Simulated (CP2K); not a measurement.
# A series of single points on SrO

System: SrO (Fm-3m, 2 atoms in the cell).
Method: Kohn-Sham DFT of a periodic cell, LDA, GTH-PADE with UZH-TZVP basis, no spin polarisation (CP2K 2026.2).

The 6 runs differ only in the geometry, by an even scaling of the cell at fixed fractional positions. The structure derives from an entry of the Crystallography Open Database.

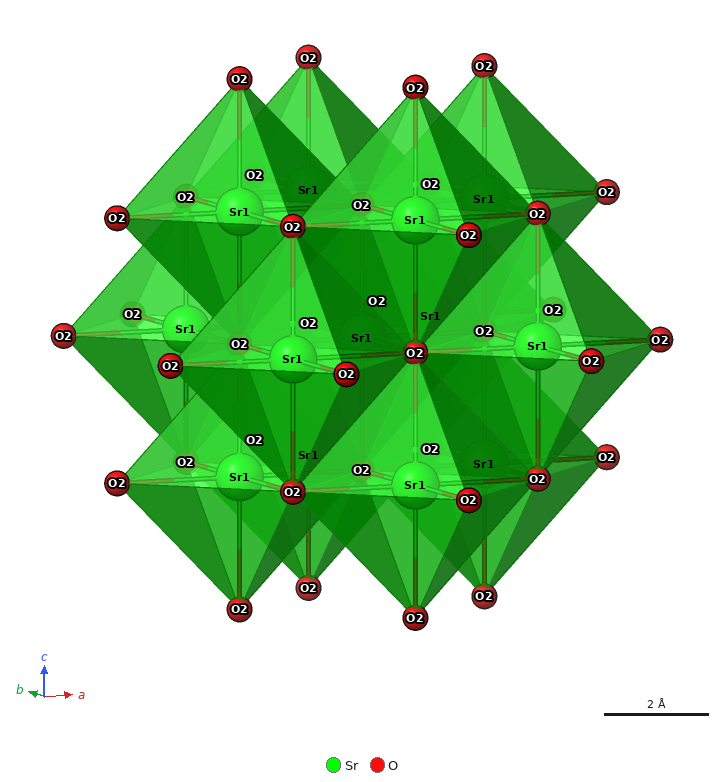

Figure 1. The structure of run 4 (polyhedral view of the cell 4 times as large as that of the calculation, set on its symmetry axes, seen slightly off an axis; polyhedra are completed across the faces of the cell; atoms are numbered from 1 in the order of the input).

### Input of run 4
```
&GLOBAL
  PROJECT sro_eos
  RUN_TYPE ENERGY_FORCE
  PRINT_LEVEL LOW
&END GLOBAL
&FORCE_EVAL
  METHOD QS
  STRESS_TENSOR ANALYTICAL
  &DFT
    BASIS_SET_FILE_NAME BASIS_MOLOPT_UZH
    POTENTIAL_FILE_NAME GTH_POTENTIALS
    WFN_RESTART_FILE_NAME previous-RESTART.kp
    &MGRID
      CUTOFF 600
      REL_CUTOFF 60
      NGRIDS 5
    &END MGRID
    &QS
      METHOD GPW
      EPS_DEFAULT 1.0E-10
    &END QS
    &KPOINTS
      SCHEME MONKHORST-PACK 9 9 9
      GAMMA_CENTERED T
      SYMMETRY T
      SYMMETRY_BACKEND SPGLIB
    &END KPOINTS
    &SCF
      SCF_GUESS RESTART
      EPS_SCF 1.0E-6
      MAX_SCF 100
      ADDED_MOS 10
      CHOLESKY OFF
      EPS_EIGVAL 1.0E-7
      &DIAGONALIZATION ON
        ALGORITHM STANDARD
      &END DIAGONALIZATION
      &MIXING ON
        METHOD BROYDEN_MIXING
        ALPHA 0.4
        BETA 1.5
        NBUFFER 8
      &END MIXING
      &SMEAR ON
        METHOD FERMI_DIRAC
        ELECTRONIC_TEMPERATURE [K] 300.557
      &END SMEAR
    &END SCF
    &XC
      &XC_FUNCTIONAL
        &LDA_X
        &END LDA_X
        &LDA_C_PW
        &END LDA_C_PW
      &END XC_FUNCTIONAL
    &END XC
    &PRINT
      &KPOINTS ON
      &END KPOINTS
      &MULLIKEN ON
      &END MULLIKEN
      &MO ON
        ENERGIES T
        OCCUPATION_NUMBERS T
        &EACH
          QS_SCF 0
        &END EACH
        ADD_LAST NUMERIC
      &END MO
    &END PRINT
  &END DFT
  &SUBSYS
    &CELL
      A 3.6533320402 0.0000000000 0.0000000000
      B 1.8266660201 3.1638783553 0.0000000000
      C 1.8266660201 1.0546261184 2.9829331198
      PERIODIC XYZ
    &END CELL
    &COORD
      SCALED
      Sr  0.5000000000 0.5000000000 0.5000000000
      O   0.0000000000 0.0000000000 0.0000000000
    &END COORD
    &KIND Sr
      BASIS_SET TZVP-MOLOPT-PBE-GTH-q10
      POTENTIAL GTH-PADE-q10
    &END KIND
    &KIND O
      BASIS_SET TZVP-MOLOPT-PBE-GTH-q6
      POTENTIAL GTH-PADE-q6
    &END KIND
    &PRINT
      &ATOMIC_COORDINATES ON
      &END ATOMIC_COORDINATES
      &CELL ON
      &END CELL
    &END PRINT
  &END SUBSYS
  &PRINT
    &FORCES ON
    &END FORCES
    &STRESS_TENSOR ON
    &END STRESS_TENSOR
  &END PRINT
&END FORCE_EVAL
```

Command:
```bash
OMP_NUM_THREADS=1 cp2k.psmp -i sro_eos.inp -o sro_eos.out
```

Run 2 differs from it as follows:
```diff
-      A 3.6533320402 0.0000000000 0.0000000000
-      B 1.8266660201 3.1638783553 0.0000000000
-      C 1.8266660201 1.0546261184 2.9829331198
+      A 3.5802457081 0.0000000000 0.0000000000
+      B 1.7901228541 3.1005837351 0.0000000000
+      C 1.7901228541 1.0335279117 2.9232583795
```

### Results, with one run withheld

| run | volume per atom (Å³) | free energy per atom, from the lowest run given (meV) | pressure (GPa) | gap on the mesh (eV) |
| --- | --- | --- | --- | --- |
| 1 | 15.887 | 6.38 | 3.87 | 3.32 |
| 2 | 16.225 | ? | ? | ? |
| 3 | 16.563 | 0.00 | −0.68 | 3.37 |
| 4 | 17.239 | 10.79 | −4.30 | 3.41 |
| 5 | 17.577 | 21.57 | −5.83 | 3.43 |
| 6 | 17.915 | 35.33 | −7.19 | 3.39 |

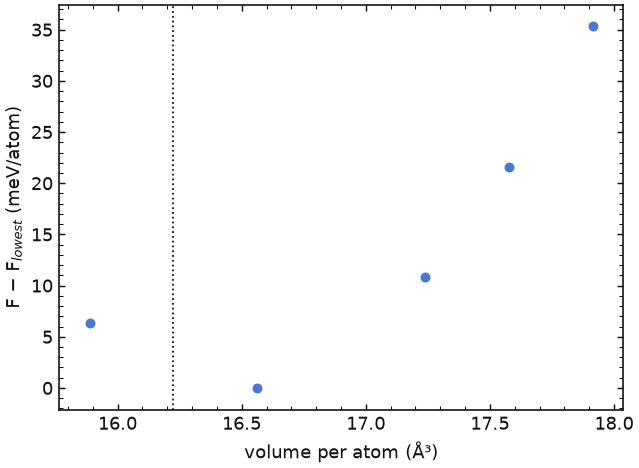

Figure 2. Free energy per atom of the runs given; the dotted line marks run 2.

Fit the runs given and predict run 2.

A cubic polynomial in V^(−2/3) (the Birch–Murnaghan form), fitted to the 5 runs given, misses them by at most 0.02 meV per atom. With x = V^(−2/3) − 0.15119 Å⁻², it reads F = 5.4606 − 3343 x + 4.87e+05 x² + 8.5078e+05 x³ (meV per atom). At run 2 it gives 0.79 meV per atom, and the run itself gives 0.79. The slope of the fit gives a pressure −dF/dV of 1.47 GPa there, and the run prints 1.47 GPa. The fit has its minimum at 16.452 Å³ per atom, where V d²F/dV² gives 103 GPa: the bulk modulus at this level, since symmetry fixes the shape and the positions. The gap on the mesh lies between 3.32 eV (run 1) and 3.43 eV (run 5); run 2 has 3.34 eV. These are gaps of this functional on this mesh, which can miss the band edges; they aren't the measured gap.

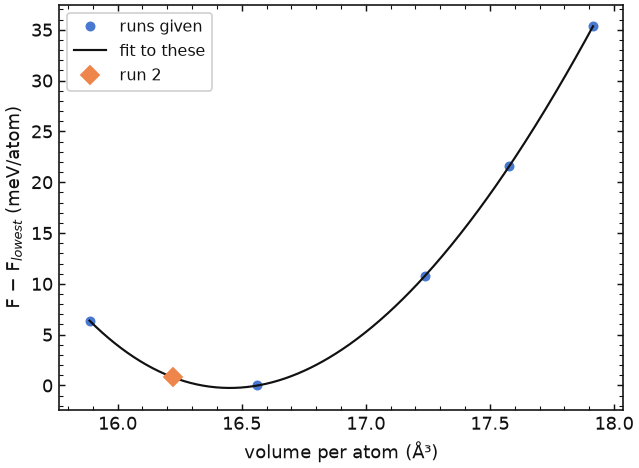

Figure 3. The fit and the withheld run.

### Some lines of the output (run 2)
```
[...]
 MO| Band gap:            0.287171 a.u.          7.814314 eV
 MO| Band gap:            0.266321 a.u.          7.246953 eV
 MO| Band gap:            0.206014 a.u.          5.605936 eV
 MO| Band gap:            0.150050 a.u.          4.083074 eV
 MO| Band gap:            0.124881 a.u.          3.398180 eV
 MO| Band gap:            0.138565 a.u.          3.770552 eV
 MO| Band gap:            0.185486 a.u.          5.047320 eV
 MO| Band gap:            0.247434 a.u.          6.733014 eV
 MO| Band gap:            0.283070 a.u.          7.702718 eV
 MO| Band gap:            0.262764 a.u.          7.150177 eV
 MO| Band gap:            0.223285 a.u.          6.075902 eV
 MO| Band gap:            0.174039 a.u.          4.735832 eV
 MO| Band gap:            0.153944 a.u.          4.189039 eV
 MO| Band gap:            0.190499 a.u.          5.183754 eV
```

Timing: 6 timed runs behind this (LDA single point; inputs of 2 atoms) needed 42 to 56 s of wall time each (median 51 s), on one thread of Intel Xeon Platinum 8488C (Sapphire Rapids). The hosts were shared with other jobs, which can slow a run.
